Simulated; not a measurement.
## C4H: single-point calculation (part 2 of 2)

C4H (slab, 10 atoms in the cell); DFT PBE+D3(BJ), scalar-relativistic, plane waves, PAW, PAW set soft_1, no spin polarisation; cutoff 420 eV, 6×6×1 k-mesh, Gaussian smearing of 0.1 eV. The structure derives from an entry of the Crystallography Open Database.

Geometry of the input (Å; fractional positions):
```
4.9313  0.0000  0.0000
-2.4657  4.2706  0.0000
0.0000  0.0000  18.0000
C  0.3333  0.1667  0.2222
C  0.3333  0.6667  0.2222
C  0.8333  0.1667  0.2222
C  0.8333  0.6667  0.2222
C  0.1667  0.3333  0.2222
C  0.1667  0.8333  0.2222
C  0.6667  0.3333  0.2222
C  0.6667  0.8333  0.2222
H  0.7119  0.2881  0.3361
H  0.7881  0.2119  0.3361
```

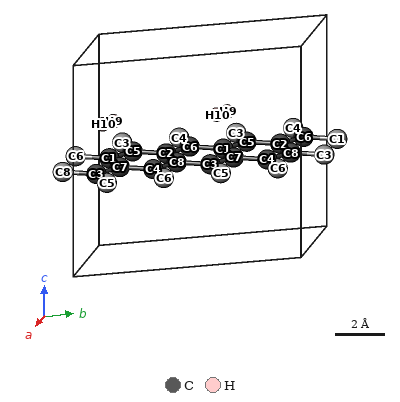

Figure 1. The input geometry (ball-and-stick view of the 1 × 2 repeat of the cell, with the vacuum cut short, seen slightly off an axis; neighbours outside the cell are drawn fainter; atoms are numbered from 1 in the order of the input). An atom can appear more than once, as a periodic image.

**Output, continued**
```
Fermi energy:    -2.206108 eV
Dipole field:    D = -0.011978 V/Å  (p = -0.025093 e·Å, saw-weighted, corrected)
Work function:   Φ+ = 4.5407 eV   Φ− = 4.3250 eV
Levels:          The Fermi level and band energies are counted from a zero that moves with the ramp; work functions are not
--- Per-component energies (eV) ---
  E_band       = -380.383861
  E_kinetic    = 738.546724
  E_local      = -12376.151217  (includes V_loc(G=0)·N_el)
  E_nonlocal   = 189.295222
  E_hartree    = 5809.793098
  E_xc         = -394.232275
  E_vxc        = -486.502877  (∫ρ·V_xc dr)
  E_paw        = -802.414653  (= ΣΔE_a)
  E_vpaw       = -64.785704  (= ΣTr[D̂ρ^β])
  E_aug_tail   = -0.002447  (compensation charges beyond the density's cutoff)
  E_efield     = 0.000150  (sawtooth field / dipole correction)
  E_vefield    = -0.368034  (∫n·V_field dr)
  E_ewald      = 4796.733860
  E_disp       = -0.823637  (pairwise vdW)
  E_smearing   = -0.004382  (= −TS)
  E_closure    = 0.000000  (closes the sum)
  Σ components = -2039.259556   (vs F -2039.259556, Δ=0.00e0)
--- Forces (eV/Å), atoms counted from 1 ---
  atom   1  C      0.19465949     0.00736018    -0.06551658
  atom   2  C      0.06900965    -0.03984274     0.08061536
  atom   3  C      0.26768051    -0.15454541    -0.90381099
  atom   4  C      0.09095564    -0.17226015    -0.06551658
  atom   5  C     -0.19465949    -0.00736018    -0.06551658
  atom   6  C     -0.06900965     0.03984274     0.08061536
  atom   7  C     -0.26768051     0.15454541    -0.90381099
  atom   8  C     -0.09095564     0.17226015    -0.06551658
  atom   9  H     -3.97719470     2.29623443     0.95434505
  atom  10  H      3.97719470    -2.29623443     0.95434505
  max |Σ_I F_I| component: 2.33e-4 eV/Å
--- Band table (eV; the first three rows and the last of 13) ---
  k-point 0: bands = ["-21.7414", "-16.5263", "-16.4830", "-16.4792", "-15.4705", "-15.4488", "-15.4474", "-10.4827", "-8.6464", "-8.6265", "-8.6264", "-8.1355", "-5.2372", "-5.2320", "-4.6300", "-4.5641", "-4.3161", "-0.6363", "-0.5801", "-0.5057", "1.5040", "2.0389", "2.5997", "3.7165", "4.2595", "5.0656", "5.1719"]
  k-point 1: bands = ["-21.5774", "-17.7611", "-16.8993", "-16.8814", "-14.8042", "-14.7837", "-13.9466", "-10.3381", "-9.1168", "-9.1101", "-8.4759", "-8.1314", "-5.8857", "-5.5753", "-5.2703", "-4.7357", "-4.4946", "-0.3299", "-0.2394", "0.4915", "1.7021", "2.2076", "2.7870", "3.8991", "4.3279", "5.1706", "5.5306"]
  k-point 2: bands = ["-21.0872", "-19.1570", "-17.3164", "-17.2986", "-13.6365", "-13.6146", "-11.8458", "-10.2768", "-10.2543", "-9.9519", "-8.1467", "-7.9762", "-7.5232", "-6.4812", "-6.3634", "-4.9236", "-4.6488", "0.2423", "0.3129", "2.1962", "2.5912", "2.7263", "3.3681", "4.2235", "4.6959", "5.1069", "5.3020"]
  k-point 12: bands = ["-20.2897", "-20.2617", "-17.4741", "-17.4427", "-12.7411", "-12.7328", "-11.2006", "-11.1648", "-9.7863", "-9.6344", "-9.5207", "-8.1317", "-7.2522", "-7.2493", "-7.1732", "-4.9545", "-4.6096", "0.4788", "0.6060", "2.2693", "3.5136", "3.7006", "4.0006", "4.4702", "4.6459", "4.9752", "5.0653"]
```

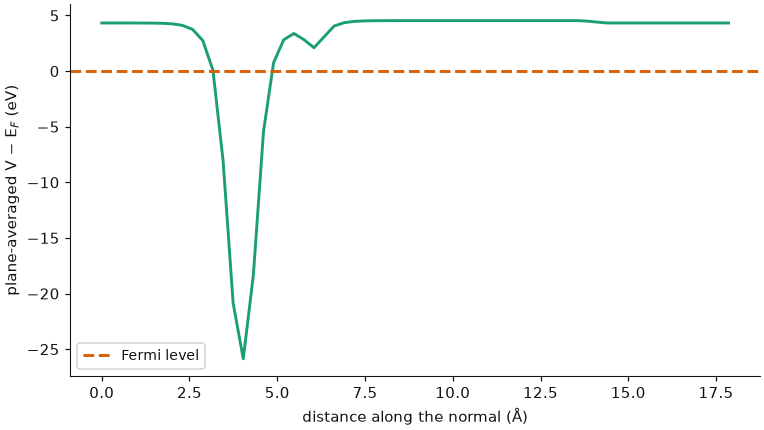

Figure 2. Plane average of the electrostatic potential energy of an electron across the cell, from the Fermi level. The vacuum level lies 4.54 eV above the Fermi level on the upper side and 4.33 eV on the lower.

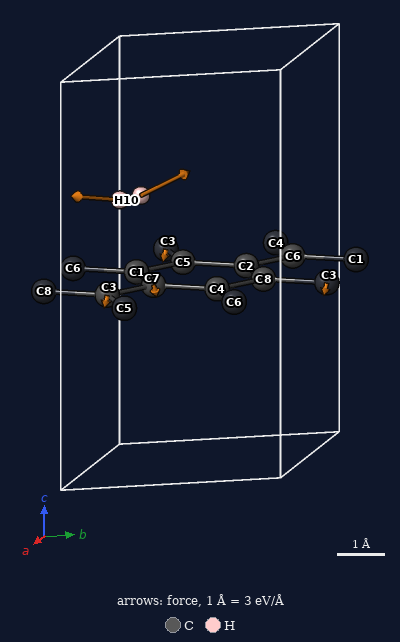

Figure 3. Forces on the atoms as orange arrows (ball-and-stick view of the cell of the calculation, with the vacuum cut short, seen slightly off an axis; neighbours outside the cell are drawn fainter; atoms are numbered from 1 in the order of the input); the smallest are left out. The largest act on H9, H10 (4.69 eV/Å). The geometry is not a stationary point of this energy.

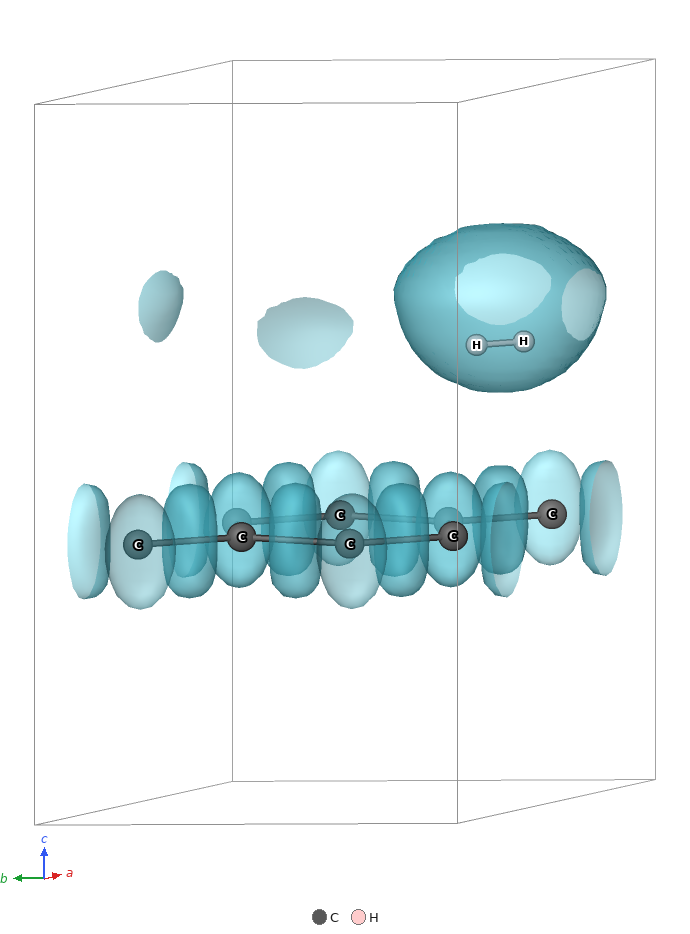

Figure 4. Isosurface of the ELF at 0.8 (cyan), seen at an oblique angle. Only the valence region is drawn (cores and ρ < 0.01 e/Å³ removed). Sticks mark near contacts. The ELF exceeds this value in twelve regions between bonded C–C atoms (shared pairs) and one joined region spread over several atoms (H), counted in one cell of 10 atoms.  Values along some short contacts: C–C (1.42 Å): the ELF peaks at about 0.95 between the atoms, which marks a shared electron pair. The fields are those of the smooth PAW valence density.

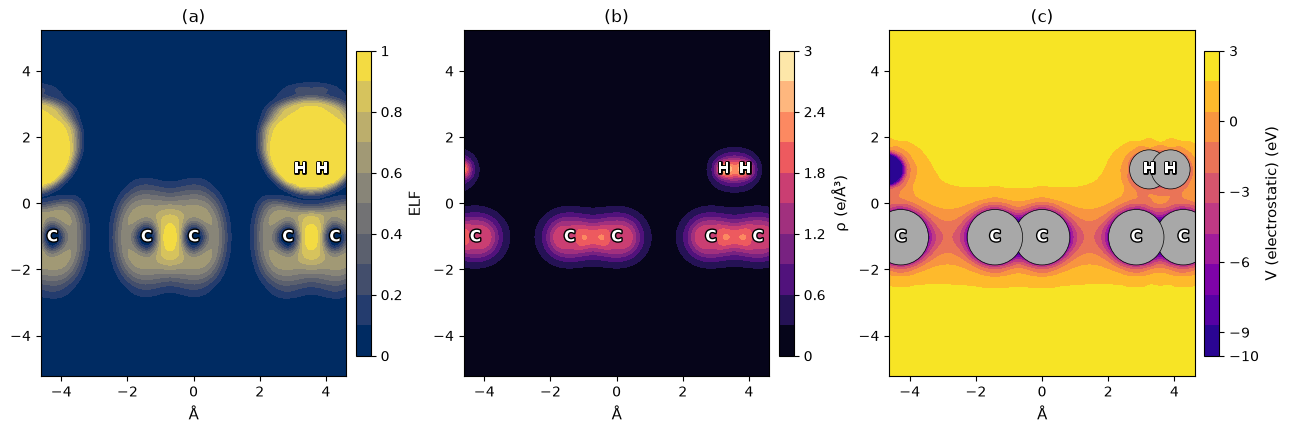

Figure 5. (a) ELF; (b) valence electron density; (c) electrostatic potential (local pseudopotential plus Hartree) felt by an electron on the (110) plane of the calculation cell, a cut from vacuum to vacuum. Grey discs, where drawn, cover atomic cores. Atoms in the plane: C and H. H–H (0.65 Å): ρ is about 2.3 e/Å³ halfway; the ELF is about 1 at the midpoint (a covalent bond by its length). C–C (1.42 Å): ρ at the midpoint is about 2 e/Å³, a local maximum along the line; the ELF peaks at about 0.95 between the atoms, as expected for localised, shared-pair bonding. The density dies away to nearly zero in the vacuum.

**Summary**

| quantity | value |
| --- | --- |
| outcome | converged |
| electrons treated | 34 |
| free energy | −2039.2596 eV |
| vacuum level above the Fermi level, top face | 4.54 eV |
| vacuum level above the Fermi level, bottom face | 4.33 eV |
| Fermi energy | −2.206 eV |
| gap on the k-point mesh | 0.12 eV |
| vacuum level above the Fermi level (upper face) | 4.54 eV |
| largest force (length of the vector) | 4.691 eV/Å |
| wall time | 14 s |
| peak memory | 0.47 GiB |

**Notes**

The program warns: the structure was made exactly symmetric; the exchange-correlation potential is rough where the density is thin.

Hardware used: one thread of Arm Neoverse V2. The host was shared with other jobs. The program was a development build.
